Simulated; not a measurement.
Si

```yaml
crystal:
  lattice:
    - [3.83191, 0.00000, 0.00000]
    - [-1.91595, 3.31853, 0.00000]
    - [0.00000, 0.00000, 6.34182]
  atoms:
    - { symbol: Si, position: [0.33333, 0.66667, 0.04890] }
    - { symbol: Si, position: [0.66667, 0.33333, 0.56309] }
    - { symbol: Si, position: [0.33333, 0.66667, 0.43691] }
    - { symbol: Si, position: [0.66667, 0.33333, 0.93691] }
```

Space group P3m1; a structure from a database of computed crystals, not necessarily the ambient phase; changed on purpose from its base cell (atom 1 (Si) moved -0.090 A along Cartesian [0 0 1]); not relaxed (largest force 1.2 eV/Å).

Method: DFT r2SCAN, scalar-relativistic, plane waves, PAW.

Core electrons are frozen (PAW), and the valence fields are smoothed inside the atomic spheres.

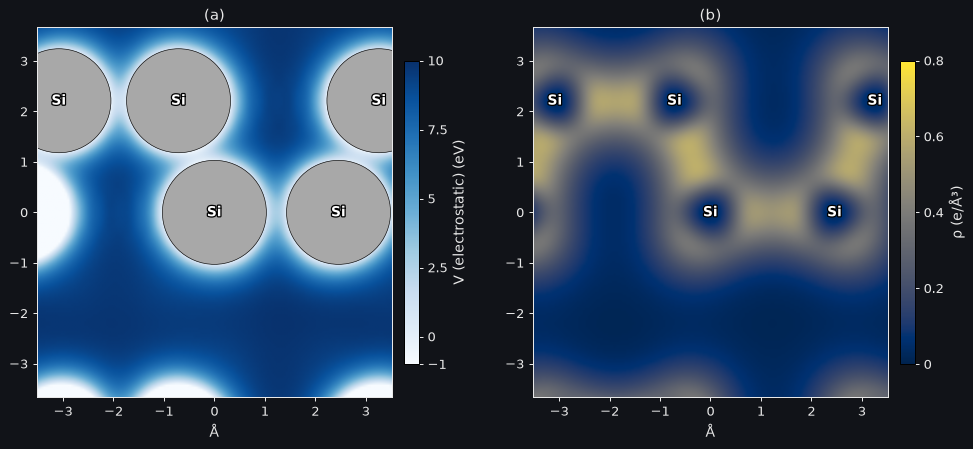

Figure 1. (a) electrostatic potential energy of an electron; (b) valence pseudo-density on the (110) plane of the conventional cell. Grey discs cover the atomic cores in the potential map.

> Interpret the plot.

The section cuts through Si sites.
Si–Si (2.32 Å): the density is about 0.61 e/Å³ at the midpoint.
Si–Si (2.37 Å): ρ at the midpoint is about 0.57 e/Å³.
Si–Si (2.46 Å): the density is about 0.5 e/Å³ at the midpoint.
Between the atoms the lowest density in this plane is 0.02 e/Å³.
Outside the cores the potential energy rises away from the atoms and is highest about 2.5 Å from the nearest atoms; its zero is arbitrary.

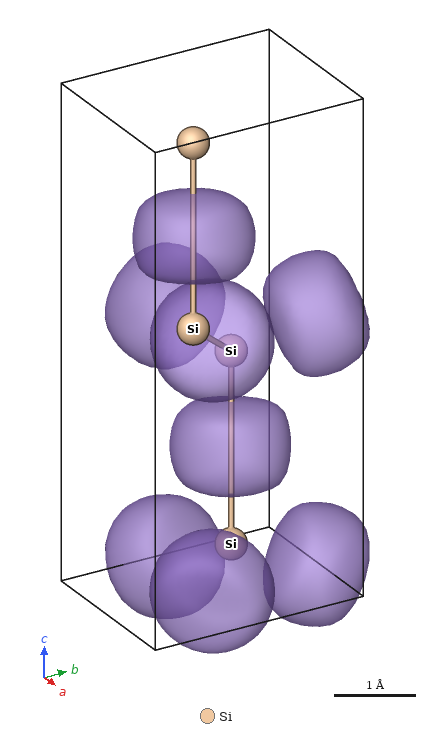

Figure 2. Isosurface of the electron localisation function at 0.75 (purple), seen slightly off an axis. Only the valence region is drawn (cores and ρ < 0.01 e/Å³ removed). Sticks mark near contacts.

> Identify the bonds, lone pairs and shells in this picture.

The surface consists of eight regions between bonded Si–Si atoms (shared pairs), counted in one cell of 4 atoms. Regions shared between cells count once. Along the contacts the grid gives the following. Si–Si (2.32 Å): the ELF peaks at about 0.95 between the atoms (a shared electron pair). Si–Si (2.37 Å): the ELF peaks at about 0.95 between the atoms; a covalent bond.

> Does the calculation make it a metal, or give it a gap?

It is gapped, with a Kohn–Sham gap of 0.65 eV on the k-point mesh (the band edges may lie off the mesh, which would make the gap smaller).

Run time: a run of the r2SCAN single point behind this (4 atoms in its input) took 37 s of wall time on one thread of Arm Neoverse N1, with a peak memory of 0.47 GiB. Launch command: `dft run input.yaml --threads 1 --pin off --max-ram 2560MiB --backend cpu --events-out ev --progress --plain --runs-dir out`. The host was shared with other jobs. The program was a development build.
